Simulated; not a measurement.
TiN: geometry relaxation (part 2 of 2)

Continued. System: TiN (slab, 6 atoms in the cell). Method: DFT PBE, scalar-relativistic, plane waves, PAW, PAW set soft_1, no spin polarisation; cutoff 420 eV, 10×10×1 k-mesh, Gaussian smearing of 0.1 eV. The structure derives from an entry of the Crystallography Open Database. The input holds or restrains some coordinates.

Geometry of the input (Å; fractional positions):
```
3.0029  0.0000  0.0000
0.0000  3.0029  0.0000
0.0000  0.0000  18.2467
Ti 0.5000  0.5000  0.3836
N  0.0000  0.0000  0.3836
Ti 0.0000  0.0000  0.5000
N  0.5000  0.5000  0.5000
Ti 0.5000  0.5000  0.6164
N  0.0000  0.0000  0.6164
```

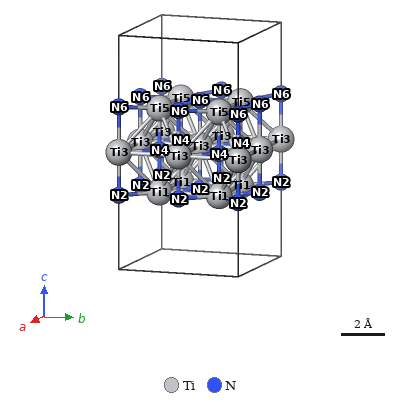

*The geometry at step 3 of the log (ball-and-stick view of the 2 × 2 repeat of the cell, with the vacuum cut short, seen slightly off an axis; atoms are numbered from 1 in the order of the input).*

**The program's output, continued**
```
SCF iter   1: F=—  HF=-8659.752491 eV  |F-HF|=—  |Δ(HF+E_count)|=         —  Δρ=1.41e-4  dr2=4.89e-5  ethr=9.72e-7  p=-0.026 e·Å  D=-2.83e-2 V/Å  ΔV_dip=0.52 eV  dr2_dipole=4.12e-7  V_vac-E_F(+/−)=2.99/2.47 eV  ⟨swp⟩=2.0  Hψ=1223  notcnv=0
efield: sawtooth ramp at fractional position 0.9800 (handed on by an earlier solve), width 0.0400; the density the first Hamiltonian is built on has a dipole p = -0.026 e·Å; the dipole correction subtracts the counter field D = -2.83e-2 V/Å, which shifts the + side's vacuum level by +0.52 eV against the − side's; the planar-averaged density in the ramp window peaks in size at 1.4e-5 e/Å³
preconditioner: auto → LDOS  [metal: Δε(μ)=0.017 eV  Ē_g=7.950 eV  σ=0.100 eV  W_gap=0.09  n_scr=32 (ndim 8)  ℏωp=15.0 eV  f_vac=0.584  D(μ)=3.78/eV (n_scr^D=10)  β→1.0]
SCF iter   2: F=—  HF=-8659.752451 eV  |F-HF|=—  |Δ(HF+E_count)|=   4.00e-5  Δρ=8.37e-5  dr2=1.04e-5  ethr=9.59e-8  p=-0.026 e·Å  D=-2.83e-2 V/Å  ΔV_dip=0.52 eV  dr2_dipole=7.87e-8  V_vac-E_F(+/−)=2.99/2.48 eV  ⟨swp⟩=2.3  Hψ=1232  notcnv=0
SCF iter   3: F=—  HF=-8659.752448 eV  |F-HF|=—  |Δ(HF+E_count)|=   2.76e-6  Δρ=1.75e-5  dr2=9.90e-7  ethr=2.03e-8  p=-0.026 e·Å  D=-2.82e-2 V/Å  ΔV_dip=0.52 eV  dr2_dipole=7.86e-10  V_vac-E_F(+/−)=2.99/2.48 eV  ⟨swp⟩=2.7  Hψ=1111  notcnv=0
SCF iter   4: F=—  HF=-8659.752448 eV  |F-HF|=—  |Δ(HF+E_count)|=   1.63e-7  Δρ=8.89e-6  dr2=2.74e-7  ethr=1.94e-9  p=-0.026 e·Å  D=-2.82e-2 V/Å  ΔV_dip=0.52 eV  dr2_dipole=3.72e-9  V_vac-E_F(+/−)=3.00/2.48 eV  ⟨swp⟩=2.3  Hψ=1020  notcnv=0
SCF iter   5: F=-8659.752448 eV  HF=-8659.752448 eV  |F-HF|=1.64e-8  |Δ(HF+E_count)|=   4.14e-8  Δρ=3.84e-6  dr2=4.95e-8  ethr=1.96e-10  p=-0.026 e·Å  D=-2.82e-2 V/Å  ΔV_dip=0.51 eV  dr2_dipole=1.91e-10  V_vac-E_F(+/−)=3.00/2.48 eV  ⟨swp⟩=13.7  Hψ=5342  notcnv=0
WARN: efield: at this solve's end the planar-averaged density reaches 1.46e-5 e/Å³ inside the ramp window [0.9252, 0.0748] (bound 1e-5 e/Å³); the window's nearer edge stands 5.62 Å from this solve's nearest atom along the axis. Its work functions, free energy, forces, stress, dipole, levels and responses can be off, and this figure does not tell by how much. A short vacuum, a low `basis.ecutwfc` or `basis.ecutrho_ratio` and negative occupations (`scf.occupations.method`) can put density there. See the manual's quickstart, § The vacuum guard
SCF 5 converged in 5 iterations: F = -8659.752448 eV  dr2 = 4.95e-8
relax step   5: F+E_penalty+E_count = -8659.75244772 eV  Δ(F+E_penalty+E_count) = -5.783e-5 eV  max|allowed force component| = 1.000e-2 eV/Å  Δτ_max = 0.0016 Å  (5 SCF iters, accepted)
```

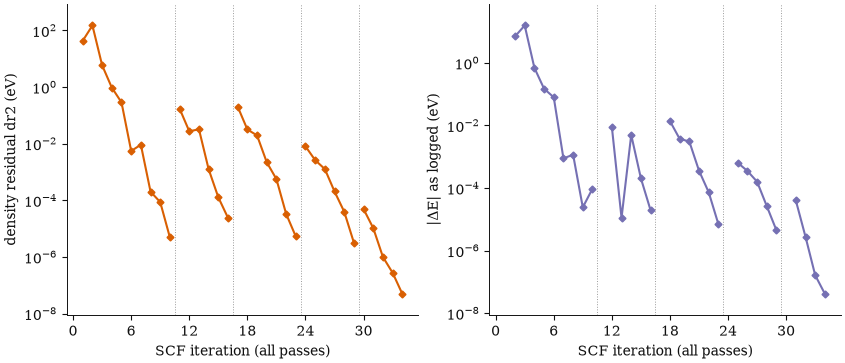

*Convergence of the self-consistent field: density residual dr2 and size of the energy change against the SCF iteration. The dotted lines part the SCF passes of the relaxation: geometry steps, rejected trials and re-solves on a re-selected basis.*

The 5 passes take 5 to 10 iterations each, 34 in all.

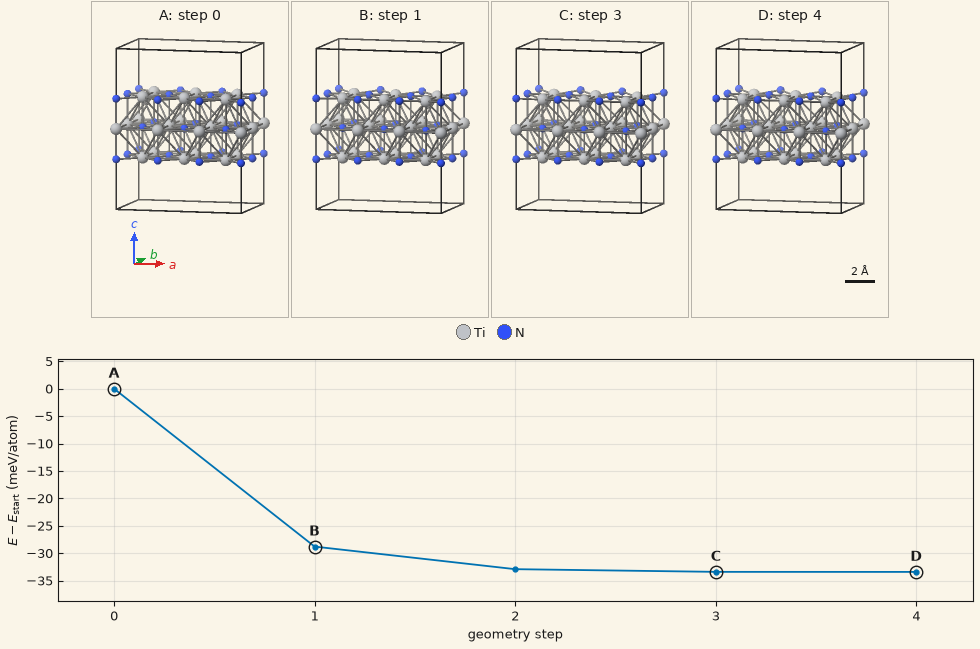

*Frames of the restrained relaxation (ball-and-stick view of the 3 × 2 repeat of the cell, with the vacuum cut short, seen slightly off an axis) above the curves, on which the letters mark them (the first geometry is step 0 here and step 1 in the log).*

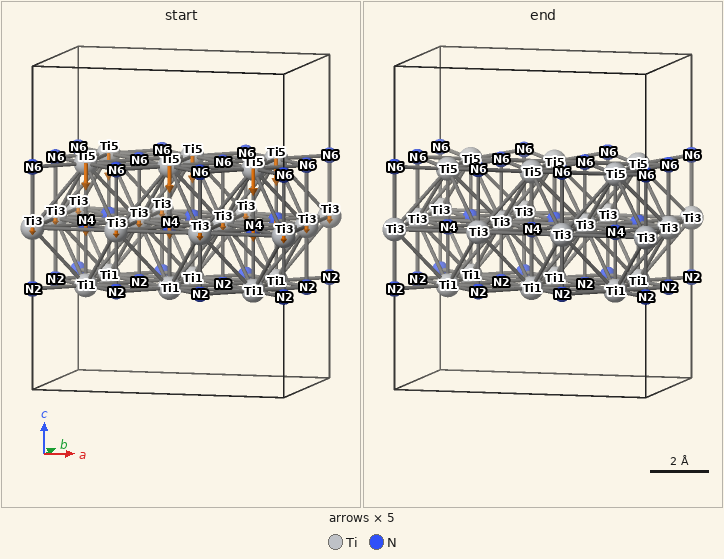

*Before (left) and after (right) the restrained relaxation, at one scale (ball-and-stick view of the 3 × 2 repeat of the cell, with the vacuum cut short, seen slightly off an axis). The orange arrows give the displacements, magnified 5 times.*

After 4 geometry steps the energy has fallen by 33.4 meV per atom. Largest force component left free by the constraints: 1.8 eV/Å at the start, 0.01 eV/Å at the end. Ti5 moves most: 0.19 Å. Largest moves by element: Ti 0.19 Å, N 0.09 Å. The cell doesn't change. Among the contacts that change: N4–Ti5 2.123 → 2.018 Å, Ti3–Ti5 3.003 → 2.906 Å, Ti1–N4 2.123 → 2.038 Å, Ti3–N6 2.123 → 2.188 Å. Among the angles that change: Ti5–N6–Ti5 180.0° → 169.1°, Ti3–N6–Ti5 90.0° → 84.5°. (Atoms are counted from 1 in the order of the input.)

```
WARN: The output density's exchange-correlation potential varies sharply where the density is thin. Do not read a vacuum level from v_tot or v_xc, or from such a field of the output density. On a cell that repeats whose density bears no net charge and no dipole along the vacuum's axis use v_es (v_loc + v_h of the components); under efield.dipole_correction with no amplitude use v_es + v_field, which holds any external_charges[].barrier, or the levels of the report's work_function block, which leave it out; under a non-zero efield.amplitude the vacuum is tilted and has no level; on a cell that repeats and bears such a dipole with no correction it is tilted too, and efield.dipole_correction with no amplitude gives each side of its ramp a level where efield: is served; in a cell that repeats whose density bears a net charge (total_charge, or a fill off its count) it is curved and has none; of a slab under crystal.periodic whose density bears no net charge use v_es, which has a level on each side, short of where the two are joined; of another it falls or rises all the way out and has none; of a slab beside external_charges read slab_vacuum_level instead, which it has where they leave it neutral. The grid or the basis barely resolves most such structure, and the values can differ between equally converged runs; as a rule a tighter scf.convergence.dr2_threshold does not remove it. Where the density itself ripples (under the LDA too) a higher basis.ecutwfc lessens it. The files hold the spikes' plane waves up to the density's cutoff. Files: v_tot_of_output_density and the like, and their columns of v_z.tsv (output.write_potential); v_xc_of_output_density and the like, and their columns of v_comp_z.tsv (output.write_potential_components). Measured: with its Gaussian average of σ = 0.25 Å subtracted twice, the exchange-correlation potential is over 0.1 eV at 3119 of the grid points where the equally averaged density (valence and model cores) is under 1e-3 e/Å³, and 0.792 eV at the most among them, at an averaged density of 1.5e-6 e/Å³. The input density's (outcome.potential() and, of a run that writes arrays, v_tot and v_xc) is over 0.1 eV, so measured, at 3525 points of its own thin density, 1.98 eV at the most. See output.write_potential in the manual, Limitations
SCF converged after 5 iterations
Free energy (F): -8659.752448 eV
Harris-Foulkes:  -8659.752448 eV  (|F-HF|=1.64e-8)
Internal energy: -8659.733547 eV  (E = F + TS)
E sigma→0 (E₀):  -8659.742997 eV
Entropy (-TS):   -0.018901 eV (-3.150 meV/atom)
Fermi energy:    4.182534 eV
Dipole field:    D = -0.028239 V/Å  (p = -0.025676 e·Å, saw-weighted, corrected)
Work function:   Φ+ = 2.9966 eV   Φ− = 2.4812 eV
Levels:          The Fermi level and band energies are counted from a zero that moves with the ramp; work functions are not
Vacuum region:   at the solve's end the planar-averaged density reaches 1.46e-5 e/Å³ inside the ramp window [0.9252, 0.0748] (bound 1e-5 e/Å³)
--- Per-component energies (eV) ---
  E_band       = -929.128416
  E_kinetic    = 1225.426929
  E_local      = -38471.156886  (includes V_loc(G=0)·N_el)
  E_nonlocal   = 284.469837
  E_hartree    = 18637.177976
  E_xc         = -528.819790
  E_vxc        = -665.270605  (∫ρ·V_xc dr)
  E_paw        = -3507.478522  (= ΣΔE_a)
  E_vpaw       = -576.890903  (= ΣTr[D̂ρ^β])
  E_aug_tail   = 0.002328  (compensation charges beyond the density's cutoff)
  E_efield     = 0.000363  (sawtooth field / dipole correction)
  E_vefield    = -0.092445  (∫n·V_field dr)
  E_ewald      = 13700.644218
  E_smearing   = -0.018901  (= −TS)
  E_closure    = 0.000000  (closes the sum)
  Σ components = -8659.752448   (vs F -8659.752448, Δ=0.00e0)
--- Forces (eV/Å), atoms counted from 1 ---
  atom   1  Ti    -0.00000000     0.00000000     1.75960100
  atom   2  N     -0.00000000     0.00000000    -1.75971145
  atom   3  Ti     0.00000000     0.00000000    -0.00383625
  atom   4  N      0.00000000     0.00000000     0.00999971
  atom   5  Ti     0.00000000     0.00000000    -0.00216423
  atom   6  N      0.00000000     0.00000000    -0.00375481
  max |Σ_I F_I| component: 1.34e-4 eV/Å
--- Band table (eV; the first three rows and the last of 21) ---
  k-point 0: bands = ["-53.7899", "-53.6467", "-53.4223", "-30.2586", "-30.0941", "-29.8904", "-29.8904", "-29.7730", "-29.7730", "-29.6111", "-29.6111", "-29.5977", "-12.6351", "-11.3559", "-11.1203", "-1.7828", "-0.6558", "0.4219", "0.5713", "0.5713", "1.3179", "1.6697", "1.6697", "2.1731", "2.1731", "2.3826", "3.3866", "4.0558", "4.1793", "4.1793", "4.8351", "5.3203"]
  k-point 1: bands = ["-53.7865", "-53.6429", "-53.4204", "-30.2551", "-30.1019", "-29.9204", "-29.8843", "-29.8151", "-29.7668", "-29.6407", "-29.6107", "-29.5818", "-12.5171", "-11.2564", "-11.0173", "-1.8122", "-0.8141", "-0.0428", "0.2717", "0.3595", "0.9145", "1.2475", "1.2695", "1.7091", "2.2657", "3.0313", "3.7892", "4.1504", "4.1768", "4.1967", "5.2034", "5.7040"]
  k-point 2: bands = ["-53.7777", "-53.6329", "-53.4154", "-30.2525", "-30.1257", "-29.9989", "-29.9020", "-29.8683", "-29.7495", "-29.7055", "-29.6102", "-29.5632", "-12.1918", "-10.9891", "-10.7325", "-1.9424", "-1.6046", "-0.4227", "-0.3654", "-0.2359", "0.1450", "0.3420", "0.4966", "0.8926", "3.2237", "3.8847", "4.2048", "4.3168", "4.3399", "4.6539", "5.4344", "5.7839"]
  k-point 20: bands = ["-53.7243", "-53.5759", "-53.3705", "-30.1812", "-30.1812", "-30.1559", "-30.0501", "-30.0501", "-29.9850", "-29.8281", "-29.8281", "-29.6257", "-11.7114", "-10.8067", "-10.3835", "-1.7254", "-1.7254", "-0.8063", "-0.4992", "-0.4992", "0.3425", "0.3425", "0.4856", "1.7601", "2.1496", "2.1496", "4.6538", "4.6538", "5.4013", "6.5010", "6.5411", "6.5411"]
--- Relaxed structure (5 steps of the walk, 5 accepted, 0 SCFs on fresh bases) ---
  F+E_penalty+E_count = -8659.75244772 eV   max|allowed force component| = 1.000e-2 eV/Å
  atoms:
    - { symbol: Ti, position: [0.49999999999999994, 0.49999999999999994, 0.3836314545999999] }
    - { symbol: N, position: [0.0, 0.0, 0.3836314545999999] }
    - { symbol: Ti, position: [-4.81024629777812e-34, 0.0, 0.4971200482458152] }
    - { symbol: N, position: [0.49999999999999994, 0.49999999999999994, 0.4952989749087928] }
    - { symbol: Ti, position: [0.49999999999999994, 0.49999999999999994, 0.6058689618811727] }
    - { symbol: N, position: [5.611954014074474e-34, 0.0, 0.6170160902606887] }
```

**Trajectory as extended XYZ (Å, eV, eV/Å), 5 frames, from step=1 to step=5**
```
6
Lattice="3.0029 0.0000 0.0000 0.0000 3.0029 0.0000 0.0000 0.0000 18.2467" Properties=species:S:1:pos:R:3:forces:R:3 step=1 energy=-8659.55201
Ti    1.5014    1.5014    7.0000    0.0000   0.0000   1.7977
N     0.0000    0.0000    7.0000    0.0000   0.0000  -1.0829
Ti    0.0000    0.0000    9.1233    0.0000   0.0000  -0.0001
N     1.5014    1.5014    9.1233    0.0000   0.0000   0.0000
Ti    1.5014    1.5014   11.2467    0.0000   0.0000  -1.7976
N     0.0000    0.0000   11.2467    0.0000   0.0000   1.0830
6
Lattice="3.0029 0.0000 0.0000 0.0000 3.0029 0.0000 0.0000 0.0000 18.2467" Properties=species:S:1:pos:R:3:forces:R:3 step=2 energy=-8659.72474
Ti    1.5014    1.5014    7.0000    0.0000   0.0000   1.9583
N     0.0000    0.0000    7.0000    0.0000   0.0000  -1.4128
Ti    0.0000    0.0000    9.1184    0.0000   0.0000  -0.4016
N     1.5014    1.5014    9.0720    0.0000   0.0000   0.0402
Ti    1.5014    1.5014   11.1206    0.0000   0.0000  -0.5971
N     0.0000    0.0000   11.2667    0.0000   0.0000   0.4130
6
Lattice="3.0029 0.0000 0.0000 0.0000 3.0029 0.0000 0.0000 0.0000 18.2467" Properties=species:S:1:pos:R:3:forces:R:3 step=3 energy=-8659.74945
Ti    1.5014    1.5014    7.0000    0.0000   0.0000   1.7020
N     0.0000    0.0000    7.0000    0.0000   0.0000  -1.8676
Ti    0.0000    0.0000    9.0634    0.0000   0.0000  -0.0123
N     1.5014    1.5014    9.0239    0.0000   0.0000  -0.0011
Ti    1.5014    1.5014   11.0297    0.0000   0.0000   0.2753
N     0.0000    0.0000   11.2500    0.0000   0.0000  -0.0982
6
Lattice="3.0029 0.0000 0.0000 0.0000 3.0029 0.0000 0.0000 0.0000 18.2467" Properties=species:S:1:pos:R:3:forces:R:3 step=4 energy=-8659.75239
Ti    1.5014    1.5014    7.0000    0.0000   0.0000   1.7545
N     0.0000    0.0000    7.0000    0.0000   0.0000  -1.7587
Ti    0.0000    0.0000    9.0718    0.0000   0.0000  -0.0212
N     1.5014    1.5014    9.0361    0.0000   0.0000   0.0333
Ti    1.5014    1.5014   11.0552    0.0000   0.0000  -0.0220
N     0.0000    0.0000   11.2569    0.0000   0.0000   0.0135
6
Lattice="3.0029 0.0000 0.0000 0.0000 3.0029 0.0000 0.0000 0.0000 18.2467" Properties=species:S:1:pos:R:3:forces:R:3 step=5 energy=-8659.75245
Ti    1.5014    1.5014    7.0000    0.0000   0.0000   1.7596
N     0.0000    0.0000    7.0000    0.0000   0.0000  -1.7597
Ti    0.0000    0.0000    9.0708    0.0000   0.0000  -0.0038
N     1.5014    1.5014    9.0376    0.0000   0.0000   0.0100
Ti    1.5014    1.5014   11.0551    0.0000   0.0000  -0.0022
N     0.0000    0.0000   11.2585    0.0000   0.0000  -0.0038
```

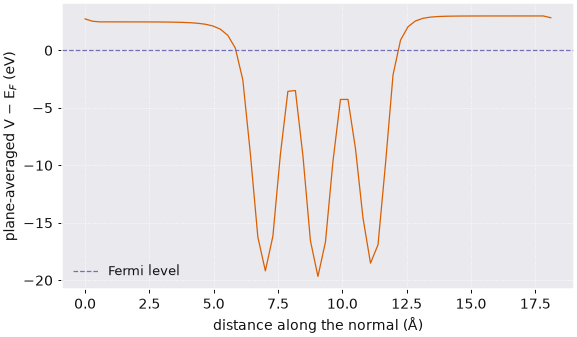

*Plane average of the electrostatic potential energy of an electron across the cell, from the Fermi level.*

The vacuum level lies 3.00 eV above the Fermi level on the upper side and 2.48 eV on the lower.

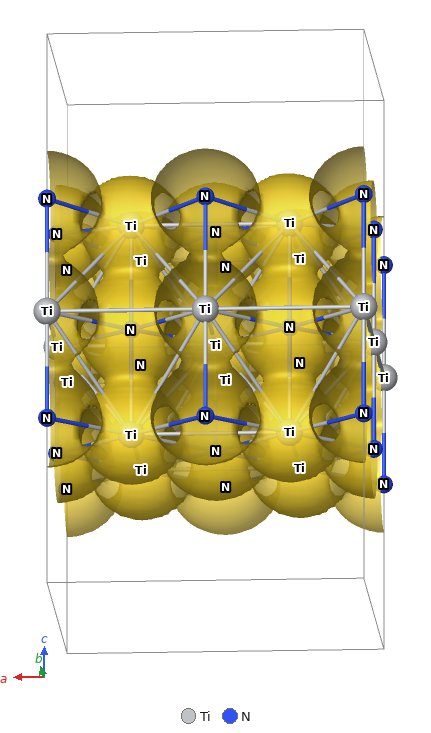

*Isosurface of the valence pseudo-density at 0.4 e/Å³ (yellow), seen at an oblique angle. Sticks mark near contacts.*

At this value the density is joined into sheets; it holds about 85 % of the electrons treated as valence (semicore included). It is pinched off along the Ti–Ti (2.91 Å) contacts. On the grid the lowest density along these lines, outside the cores, is 0.65 e/Å³ (Ti–N, 2.02 Å), 0.21 e/Å³ (Ti–Ti, 2.91 Å), 0.59 e/Å³ (Ti–N, 2.07 Å) and 0.52 e/Å³ (Ti–N, 2.12 Å). In a PAW calculation such maps are meaningful between the atoms, not at the nuclei.

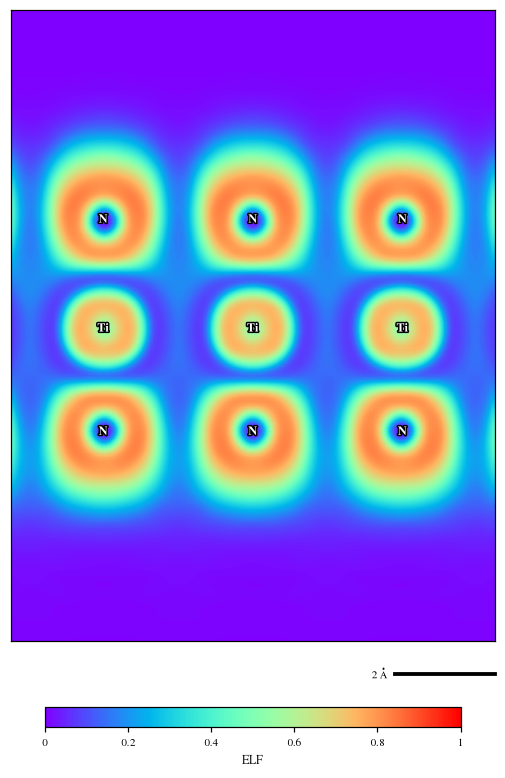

*Electron localisation function on the (100) plane of the calculation cell, a cut from vacuum to vacuum.*

The section cuts through N and Ti sites. Ti–N (2.07 Å): the ELF is about 0.20 at the midpoint (a polar contact without a shared pair, in a metal). Ti–N (2.19 Å): the ELF is about 0.20 at the midpoint (no shared pair; the contact is polar). The strong features right at Ti lie inside the PAW spheres (semicore, d or f shells) and say nothing about bonding.

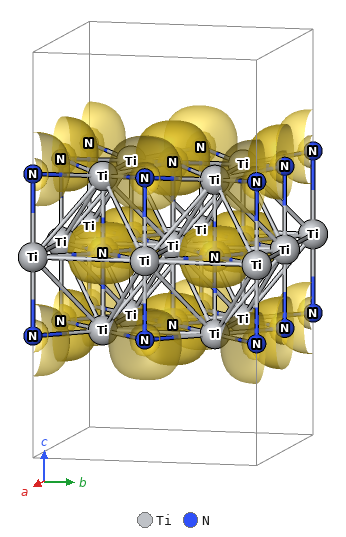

*Isosurface of the electron localisation function at 0.65 (yellow), seen slightly off an axis. Core shells and regions of very low density are left out. Sticks mark near contacts.*

Profiles from the grid: Ti–N (2.02 Å): the ELF is about 0.20 at the midpoint; a polar contact without a shared pair, in a metal. Ti–Ti (2.91 Å): the ELF is about 0.20 at the midpoint; no localised pair between them.

A run of the PBE relaxation behind this (6 atoms in its input) took 17 s of wall time on 2 threads of Intel Xeon 6975P-C (Granite Rapids), with a peak memory of 0.51 GiB. Command: `dft run input.yaml --threads 2 --pin off --max-ram 6144MiB --backend cpu --events-out ev --progress --plain --runs-dir out`. The host was shared, and the program was a development build.
